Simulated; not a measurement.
**Geometry relaxation, with input and output: Mo4H (part 2 of 2)**

Mo4H (slab, 5 atoms in the cell); DFT PBEsol, scalar-relativistic, plane waves, PAW, no spin polarisation; cutoff 420 eV, 11×11×1 k-mesh, Gaussian smearing of 0.1 eV. The structure derives from an entry of the Crystallography Open Database. The input holds or restrains some coordinates. It belongs to a series of runs on one base structure; here: H put at a bridge Mo-Mo site.

Geometry of the input (Å; fractional positions):
```
2.7101  0.0000  0.0000
-0.9034  2.5551  0.0000
0.0000  0.0000  25.6383
Mo 0.5000  0.5000  0.3315
Mo 0.0000  0.0000  0.4178
Mo 0.5000  0.5000  0.5042
Mo 0.0000  0.0000  0.5867
H  0.5000  1.0000  0.6359
```

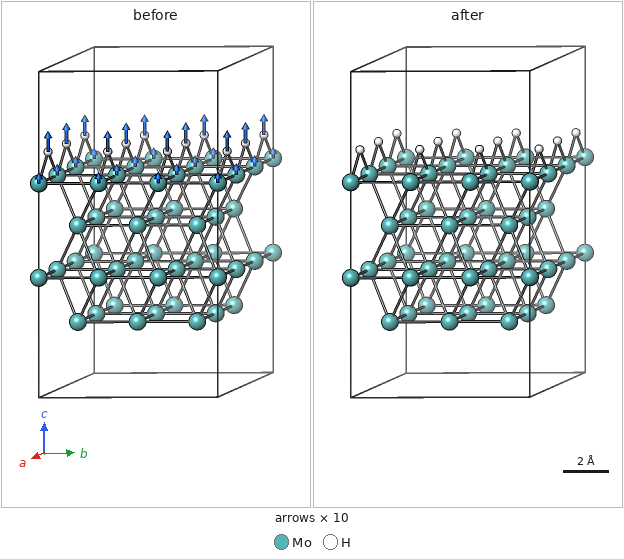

*Before (left) and after (right) the restrained relaxation, at one scale (ball-and-stick view of the 3 × 3 repeat of the cell, with the vacuum cut short, seen slightly off an axis). The blue arrows give the displacements, magnified 10 times.*

The largest move is that of H5, 0.098 Å. Largest moves by element: H 0.098 Å, Mo 0.053 Å. The lattice vectors keep their values. Among the contacts that change: Mo3–Mo4 2.632 → 2.679 Å, Mo4–H5 1.850 → 1.881 Å. After 3 geometry steps the energy has fallen by 20.4 meV per cell of the calculation. Largest force component left free by the constraints: 0.47 eV/Å at the start, 0.0013 eV/Å at the end. (Atoms are counted from 1 in the order of the input.)

```
WARN: The output density's exchange-correlation potential varies sharply where the density is thin. Do not read a vacuum level from v_tot or v_xc, or from such a field of the output density. On a cell that repeats whose density bears no net charge and no dipole along the vacuum's axis use v_es (v_loc + v_h of the components); under efield.dipole_correction with no amplitude use v_es + v_field, which holds any external_charges[].barrier, or the levels of the report's work_function block, which leave it out; under a non-zero efield.amplitude the vacuum is tilted and has no level; on a cell that repeats and bears such a dipole with no correction it is tilted too, and efield.dipole_correction with no amplitude gives each side of its ramp a level where efield: is served; in a cell that repeats whose density bears a net charge (total_charge, or a fill off its count) it is curved and has none; of a slab under crystal.periodic whose density bears no net charge use v_es, which has a level on each side, short of where the two are joined; of another it falls or rises all the way out and has none; of a slab beside external_charges read slab_vacuum_level instead, which it has where they leave it neutral. The grid or the basis barely resolves most such structure, and the values can differ between equally converged runs; as a rule a tighter scf.convergence.dr2_threshold does not remove it. Where the density itself ripples (under the LDA too) a higher basis.ecutwfc lessens it. The files hold the spikes' plane waves up to the density's cutoff. Files: v_tot_of_output_density and the like, and their columns of v_z.tsv (output.write_potential); v_xc_of_output_density and the like, and their columns of v_comp_z.tsv (output.write_potential_components). Measured: with its Gaussian average of σ = 0.25 Å subtracted twice, the exchange-correlation potential is over 0.1 eV at 3 of the grid points where the equally averaged density (valence and model cores) is under 1e-3 e/Å³, and 0.168 eV at the most among them, at an averaged density of 2.7e-8 e/Å³. The input density's (outcome.potential() and, of a run that writes arrays, v_tot and v_xc) is over 0.1 eV, so measured, at 85 points of its own thin density, 0.142 eV at the most. See output.write_potential in the manual, Limitations
SCF converged after 5 iterations
Free energy (F): -19603.461819 eV
Harris-Foulkes:  -19603.461819 eV  (|F-HF|=3.11e-8)
Internal energy: -19603.445607 eV  (E = F + TS)
E sigma→0 (E₀):  -19603.453713 eV
Entropy (-TS):   -0.016211 eV (-3.242 meV/atom)
Fermi energy:    4.316810 eV
Dipole field:    D = -0.017989 V/Å  (p = -0.017649 e·Å, saw-weighted, corrected)
Work function:   Φ+ = 5.2092 eV   Φ− = 4.7480 eV
Levels:          The Fermi level and band energies are counted from a zero that moves with the ramp; work functions are not
--- Per-component energies (eV) ---
  E_band       = -1154.058201
  E_kinetic    = 1774.889049
  E_local      = -81288.098371  (includes V_loc(G=0)·N_el)
  E_nonlocal   = 580.961897
  E_hartree    = 39641.276843
  E_xc         = -736.157630
  E_vxc        = -922.343321  (∫ρ·V_xc dr)
  E_paw        = -12575.946370  (= ΣΔE_a)
  E_vpaw       = -581.505735  (= ΣTr[D̂ρ^β])
  E_aug_tail   = -0.001007  (compensation charges beyond the density's cutoff)
  E_efield     = 0.000159  (sawtooth field / dipole correction)
  E_vefield    = -0.526185  (∫n·V_field dr)
  E_ewald      = 32998.792626
  E_core_change = 0.837197  (= ΣΔE_core)
  E_smearing   = -0.016211  (= −TS)
  E_closure    = 0.000000  (closes the sum)
  Σ components = -19603.461819   (vs F -19603.461819, Δ=0.00e0)
--- Forces (eV/Å), atoms counted from 1 ---
  atom   1  Mo     0.00000000     0.00000000     0.62082533
  atom   2  Mo    -0.00000000     0.00000000    -0.62012502
  atom   3  Mo    -0.00000000     0.00000000    -0.00130461
  atom   4  Mo    -0.00000000     0.00000000    -0.00061549
  atom   5  H      0.00000000     0.00000000     0.00117223
  max |Σ_I F_I| component: 4.76e-5 eV/Å
--- Band table (eV; the first three rows and the last of 61) ---
  k-point 0: bands = ["-56.8828", "-56.7613", "-56.6247", "-56.5913", "-31.4894", "-31.0948", "-30.6075", "-30.5739", "-30.3920", "-30.2354", "-30.2138", "-30.1755", "-30.1255", "-30.1085", "-30.0744", "-29.9625", "-2.8606", "-2.0036", "-1.0846", "-0.6998", "0.6500", "1.0342", "1.6290", "2.2917", "2.7308", "2.8492", "2.9293", "3.3465", "3.8358", "4.7414", "5.2269", "5.4922", "5.7014", "5.9231", "6.0081"]
  k-point 1: bands = ["-56.8675", "-56.7485", "-56.6156", "-56.5834", "-31.4602", "-31.0976", "-30.6643", "-30.5973", "-30.3930", "-30.2939", "-30.2605", "-30.1895", "-30.1637", "-30.1487", "-30.1165", "-30.0030", "-2.6284", "-1.7899", "-0.8312", "-0.4435", "0.7789", "1.1382", "1.6973", "2.3025", "2.5892", "2.6871", "2.9375", "3.4551", "3.5493", "4.5940", "4.9412", "5.3350", "5.4750", "5.8187", "5.8981"]
  k-point 2: bands = ["-56.8256", "-56.7135", "-56.5920", "-56.5621", "-31.3822", "-31.1305", "-30.8249", "-30.6926", "-30.5052", "-30.4227", "-30.3836", "-30.3056", "-30.2299", "-30.2093", "-30.1376", "-30.0444", "-2.0506", "-1.2729", "-0.2652", "0.1123", "1.0258", "1.4130", "1.8990", "2.1239", "2.3581", "2.4401", "2.6970", "3.3610", "3.5067", "4.1574", "5.2262", "5.3164", "5.3685", "5.5974", "5.9360"]
  k-point 60: bands = ["-56.6791", "-56.5865", "-56.5231", "-56.4785", "-31.5352", "-31.4881", "-31.3225", "-31.1994", "-30.8398", "-30.6825", "-30.5909", "-30.5107", "-30.3464", "-30.2386", "-30.1998", "-30.1283", "-1.1863", "-0.5096", "-0.1746", "0.4497", "0.8501", "1.2468", "1.2678", "1.6372", "2.1656", "2.6970", "3.4169", "4.2939", "5.2605", "5.3615", "5.6441", "5.8760", "6.1796", "6.2428", "7.2598"]
--- Relaxed structure (4 steps of the walk, 4 accepted, 0 SCFs on fresh bases) ---
  F+E_penalty+E_count = -19603.46181864 eV   max|allowed force component| = 1.305e-3 eV/Å
  atoms:
    - { symbol: Mo, position: [0.5, 0.5, 0.3315357299000001] }
    - { symbol: Mo, position: [0.0, 0.0, 0.4178424410000001] }
    - { symbol: Mo, position: [0.5, 0.5, 0.5039474328760978] }
    - { symbol: Mo, position: [2.1690554414141656e-18, 0.0, 0.5887751810310731] }
    - { symbol: H, position: [0.5, 1.0, 0.6396615643894412] }
```

**Trajectory as extended XYZ (Å, eV, eV/Å), 4 frames, from step=1 to step=4**
```
5
Lattice="2.7101 0.0000 0.0000 -0.9034 2.5551 0.0000 0.0000 0.0000 25.6383" Properties=species:S:1:pos:R:3:forces:R:3 step=1 energy=-19603.44139
Mo    0.9034    1.2775    8.5000    0.0000   0.0000   0.5958
Mo    0.0000    0.0000   10.7128    0.0000   0.0000  -0.5957
Mo    0.9034    1.2775   12.9261    0.0000   0.0000  -0.4718
Mo    0.0000    0.0000   15.0422    0.0000   0.0000   0.1613
H     0.4517    2.5551   16.3022    0.0000   0.0000   0.3103
5
Lattice="2.7101 0.0000 0.0000 -0.9034 2.5551 0.0000 0.0000 0.0000 25.6383" Properties=species:S:1:pos:R:3:forces:R:3 step=2 energy=-19603.45460
Mo    0.9034    1.2775    8.5000    0.0000   0.0000   0.6400
Mo    0.0000    0.0000   10.7128    0.0000   0.0000  -0.6305
Mo    0.9034    1.2775   12.9183    0.0000   0.0000   0.2776
Mo    0.0000    0.0000   15.1332    0.0000   0.0000  -0.1533
H     0.4517    2.5551   16.4582    0.0000   0.0000  -0.1343
5
Lattice="2.7101 0.0000 0.0000 -0.9034 2.5551 0.0000 0.0000 0.0000 25.6383" Properties=species:S:1:pos:R:3:forces:R:3 step=3 energy=-19603.46169
Mo    0.9034    1.2775    8.5000    0.0000   0.0000   0.6183
Mo    0.0000    0.0000   10.7128    0.0000   0.0000  -0.6190
Mo    0.9034    1.2775   12.9207    0.0000   0.0000  -0.0418
Mo    0.0000    0.0000   15.0899    0.0000   0.0000   0.0361
H     0.4517    2.5551   16.3937    0.0000   0.0000   0.0066
5
Lattice="2.7101 0.0000 0.0000 -0.9034 2.5551 0.0000 0.0000 0.0000 25.6383" Properties=species:S:1:pos:R:3:forces:R:3 step=4 energy=-19603.46182
Mo    0.9034    1.2775    8.5000    0.0000   0.0000   0.6208
Mo    0.0000    0.0000   10.7128    0.0000   0.0000  -0.6201
Mo    0.9034    1.2775   12.9203    0.0000   0.0000  -0.0013
Mo    0.0000    0.0000   15.0952    0.0000   0.0000  -0.0006
H     0.4517    2.5551   16.3998    0.0000   0.0000   0.0012
```

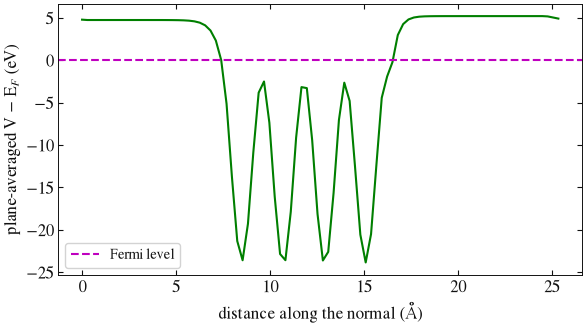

*Plane average of the electrostatic potential energy of an electron across the cell, from the Fermi level.*

The vacuum level lies 5.21 eV above the Fermi level on the upper side and 4.75 eV on the lower.

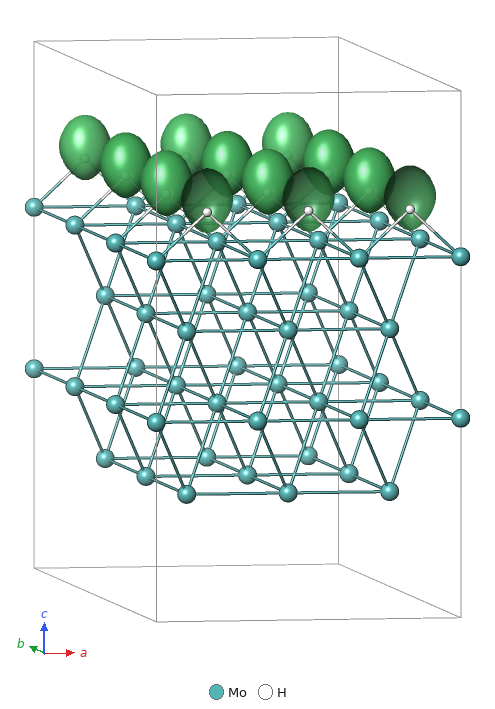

*Isosurface of the electron localisation function at 0.8 (green), seen slightly off an axis. Core shells and regions of very low density are left out. Sticks mark near contacts.*

Profiles from the grid: Mo–H (1.88 Å): the ELF climbs to about 1 towards the hydrogen, as it does in any bond to H. Mo–Mo (2.68 Å): the ELF is about 0.35 at the midpoint; no shared electron pair. The plotted fields are those of the smooth pseudo-waves, so they aren't physical inside the PAW spheres.

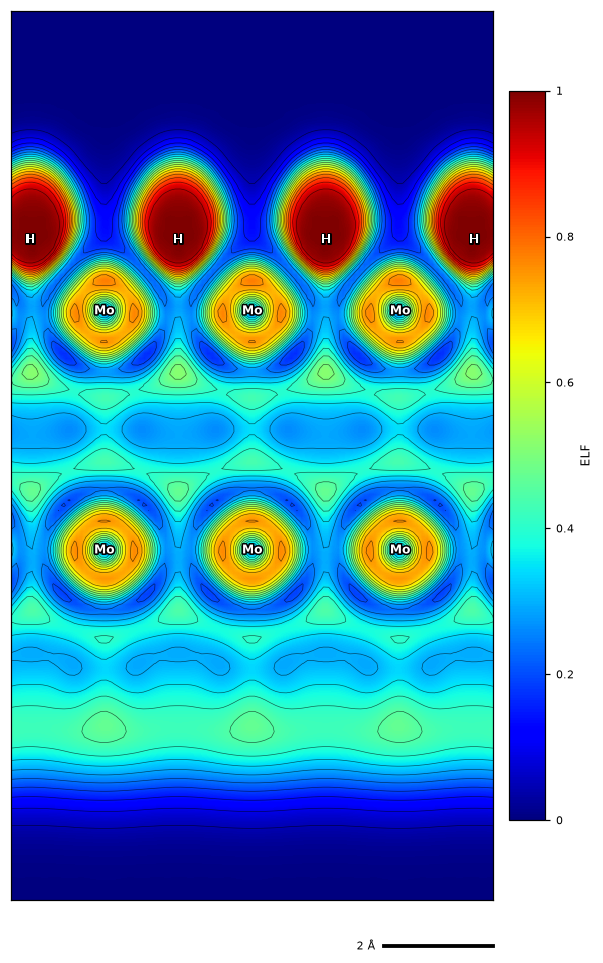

*ELF on the (010) plane of the calculation cell, a cut from vacuum to vacuum.*

The section cuts through Mo and H sites. Mo–H (1.88 Å): the ELF climbs to about 1 towards the hydrogen. The strong features right at Mo lie inside the PAW spheres (semicore, d or f shells) and say nothing about bonding.

**Results in brief**

```csv
quantity,value
outcome,converged under the restraints of the input
electrons treated,57
free energy,−19603.4618 eV
"work function, top face",5.21 eV
"work function, bottom face",4.75 eV
Fermi energy,4.317 eV
gap on the k-point mesh,none (metallic)
final volume,177.53 Å³
work function (upper face),5.21 eV
"largest force (length of the vector) at the end, held atoms and coordinates included",0.621 eV/Å
hardware,"2 threads of AMD EPYC (Zen 5), 32 GiB of memory available, shared host"
wall time,25 s (CPU time 49 s)
peak memory,0.65 GiB
```

Warnings of the run: the exchange-correlation potential is rough where the density is thin.
